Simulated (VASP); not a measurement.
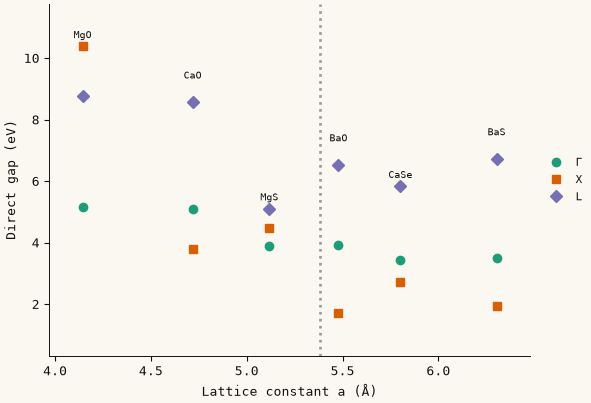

Direct gap at each named k point, for seven rocksalt crystals against the lattice constant, each in the cell that this method relaxed. All by VASP with LDA, without spin-orbit coupling, no moments; potentials: VASP PAW LDA potentials, release 64 (Mg, O) (MgO); VASP PAW LDA potentials, release 64 (Ca_sv, O) (CaO); VASP PAW LDA potentials, release 64 (Mg, S) (MgS); VASP PAW LDA potentials, release 64 (Mg, Se) (MgSe); VASP PAW LDA potentials, release 64 (Ba_sv, O) (BaO); VASP PAW LDA potentials, release 64 (Ca_sv, Se) (CaSe); VASP PAW LDA potentials, release 64 (Ba_sv, S) (BaS).

| compound | a (Å) | k mesh | Γ (eV) | X (eV) | L (eV) | smallest gap found (eV) |
| --- | --- | --- | --- | --- | --- | --- |
| MgO | 4.143 | 12×12×12 | 5.15 | 10.38 | 8.77 | 5.16 |
| CaO | 4.717 | 8×8×8 | 5.08 | 3.79 | 8.57 | 3.43 |
| MgS | 5.118 | 10×10×10 | 3.90 | 4.49 | 5.10 | 2.66 |
| BaO | 5.478 | 8×8×8 | 3.92 | 1.70 | 6.53 | 1.70 |
| CaSe | 5.801 | 8×8×8 | 3.43 | 2.71 | 5.83 | 1.71 |
| BaS | 6.303 | 8×8×8 | 3.51 | 1.94 | 6.72 | 1.83 |

### MgSe (a = 5.384 Å, dotted line) is left out. Estimate its value at Γ.

A straight line through the other values at Γ gives 4.05 eV. The run gives 2.66 eV at Γ, 3.60 eV at X and 4.38 eV at L, so the line misses by 1.40 eV: a straight line in the lattice constant doesn't capture this level.

### Does the value at Γ follow the lattice constant?

Loosely: it tends to fall by about 1.0 eV per Å (correlation −0.75). More than one element changes from compound to compound, so size isn't the only cause. The lowest value is 2.66 eV (MgSe) and the highest 5.15 eV (MgO).

LDA, GGA and most meta-GGA functionals understate gaps. Spin-orbit coupling is left out, which matters for Ba and Se. CaO, MgSe and BaS: the cell was derived from a database entry in an earlier step, so it needn't be the measured one. In CaO, MgS, MgSe, CaSe and BaS the smallest gap is indirect or lies off these points.

Timing: 7 timed runs behind this (LDA cell relaxation; inputs of 2 atoms) took 6.6 to 63 s of wall time each (median 19 s), on one MPI rank of various Intel Xeon processors. Launch command: `mpirun -np 1 vasp_std > vasp.out`. The hosts were shared with other jobs, which can slow a run.
